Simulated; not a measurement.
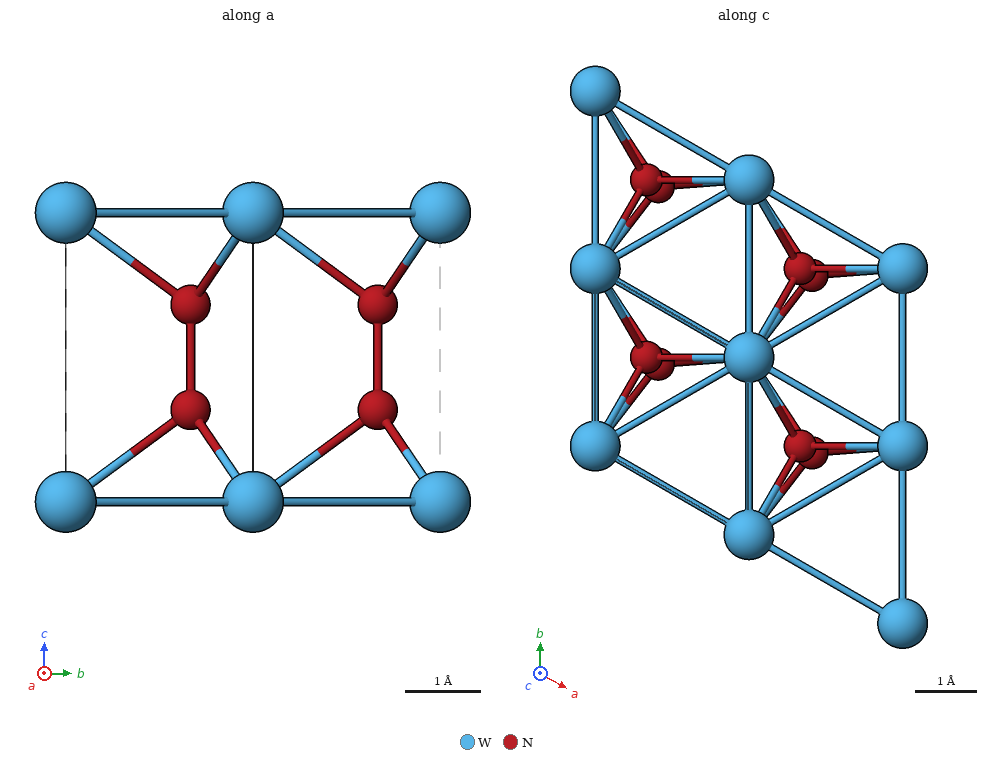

Structure drawing (ball-and-stick), viewed along the a axis and along the c axis. One unit cell is drawn solid; the view covers 2×2×1 cells.

WN2, a = 2.92 Å, b = 2.92 Å, c = 3.90 Å, α = 90.00°, β = 90.00°, γ = 120.00°.

Run with DFT PBE, scalar-relativistic, plane waves, PAW and these settings: 420 eV cutoff, Brillouin-zone sampling on a 12×12×8 mesh, Gaussian smearing of 0.02 eV, no spin polarisation.

What is the electronic character?

Answer. A semiconductor at this level, with a gap of 0.65 eV on the k-mesh (the true edges may lie between mesh points, so the gap can be somewhat smaller).

What is the computed pressure?

Answer. The computed pressure is 7.0 GPa (compressed: it would expand). The stress isn't hydrostatic: its largest component is 12.4 GPa in size.

It goes back to a structure listed in the Materials Project. The cell was then strained or its atoms displaced on purpose. It was the input of a calculation with the program.

At this level of theory the cell isn't at rest (compressed, at 7 GPa and force components up to 3.8 eV/Å), so its distances can differ from those at equilibrium, the more so the softer the solid.

Timing: the PBE single point behind this (3 atoms in its input) took 43 s of wall time on one thread (processor not recorded). Launch command: `dft run input.yaml --threads 1 --pin off --max-ram 1331MiB --backend cpu --events-out ev --progress --plain --runs-dir out`. The program was a development build.
